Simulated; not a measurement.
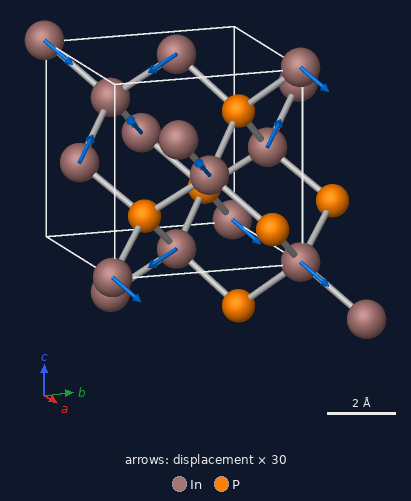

A relaxation of a defect cell of composition In$_{5}$P$_{3}$ (cell charge −2). The starting structure is drawn; blue arrows show the displacements, magnified 30 times.

The picture is a ball-and-stick view of the cell of the calculation, seen slightly off an axis.

Case: In on a P site (d), charge -2, atoms relaxed at the host's cell.

All numbers below come from DFT PBE, scalar-relativistic, plane waves, PAW. Set-up: plane-wave cutoff 420 eV; k-point mesh 3 × 3 × 3; occupations gaussian; smearing width 0.02 eV; no spin polarisation; atoms relaxed in a fixed cell; force threshold 0.025 eV/Å; at most 45 steps.

Q: Which element moves most?

A: Indium: up to 0.039 Å, against 0.000 Å for phosphorus.

Q: What did the optimiser do to the structure, and how much energy did it gain?

A: The largest moves, 0.039 Å, are those of In atoms. P stays in place. The cell doesn't change. Near-neighbour distances that change, for instance: In–In 2.662 → 2.623 Å, In–P 2.555 → 2.567 Å. Over 2 accepted moves (3 points after the start) the energy falls by 43.1 meV per cell of the calculation. The largest force component goes from 0.32 to 0.001 eV/Å. The line search rejected the trial step at point 1 of the run, counted from 0. Cost: 11 s on 4 threads of Intel(R) Xeon(R) Processor @ 2.50GHz (Skylake/Cascade Lake), on a shared host, peak memory 0.53 GiB.

Limits of the set-up: the periodic images lie only 6.0 Å apart, so the values are limited by the cell's size; the cell is charged, on a uniform background, and energies carry no finite-size correction.
